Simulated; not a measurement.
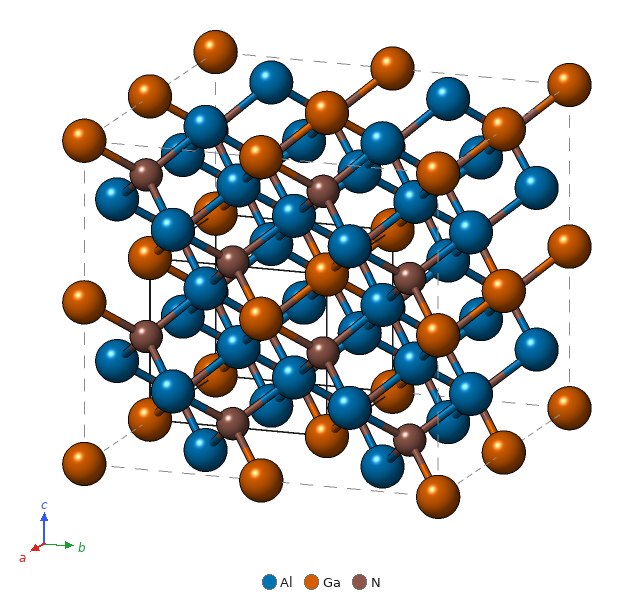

This ball-and-stick model is shown from a general direction. A block of 2×2×2 cells is shown, with one simulation cell in solid outline.

Input used:
```yaml
crystal:
  lattice:
    - [4.583274634, 0.0, 0.0]
    - [0.0, 4.583274634, 0.0]
    - [0.0, 0.0, 4.0544352532]
  atoms:
    - { symbol: Al, position: [0.5, 0.5, 0.0] }
    - { symbol: Al, position: [0.5, 0.0, 0.5] }
    - { symbol: Al, position: [0.0, 0.5, 0.5] }
    - { symbol: Ga, position: [0.0, 0.0, 0.0] }
    - { symbol: "N", position: [0.7447077174, 0.7447077174, 0.2552922826] }
    - { symbol: "N", position: [0.7447077174, 0.2552922826, 0.7447077174] }
    - { symbol: "N", position: [0.2552922826, 0.7447077174, 0.7447077174] }
    - { symbol: "N", position: [0.2552922826, 0.2552922826, 0.2552922826] }
basis:
  ecutwfc: 420
kpoints:
  mp_grid: { grid: [6, 6, 6] }
hamiltonian:
  xc: pbesol
scf:
  occupations: { method: gaussian, width: 0.05 }
output:
  forces: true
  stress: true
  eigenvalues: true
```
Run as:
```sh
dft run input.yaml --threads 2 --pin off --max-ram 5120MiB --backend cpu --events-out ev --progress --plain --runs-dir out
```

Theory: DFT PBEsol, scalar-relativistic, plane waves, PAW. Numerical settings: wavefunction cutoff 420 eV, Brillouin-zone sampling on a 6×6×6 mesh, Gaussian smearing of 0.05 eV, no spin polarisation.

### What is the band gap, if any?

A semiconductor at this level, with a gap of 2.77 eV on the k-mesh (the true edges may lie between mesh points, so the gap can be somewhat smaller).

### Would the cell expand or shrink if it could?

The computed pressure is -0.2 GPa (stretched: it would shrink). The stress isn't hydrostatic: its largest component is 7.0 GPa in size.

Starting structure: a structure listed in the Materials Project. The cell was then strained or its atoms displaced on purpose. It was run through an electronic-structure code as a DFT input.

Timing: the PBEsol single point behind this (8 atoms in its input) needed 10 s of wall time on 2 threads of AMD EPYC (Zen 3), with a peak memory of 0.39 GiB. The host was shared, so the time is rough. The program was a development build.
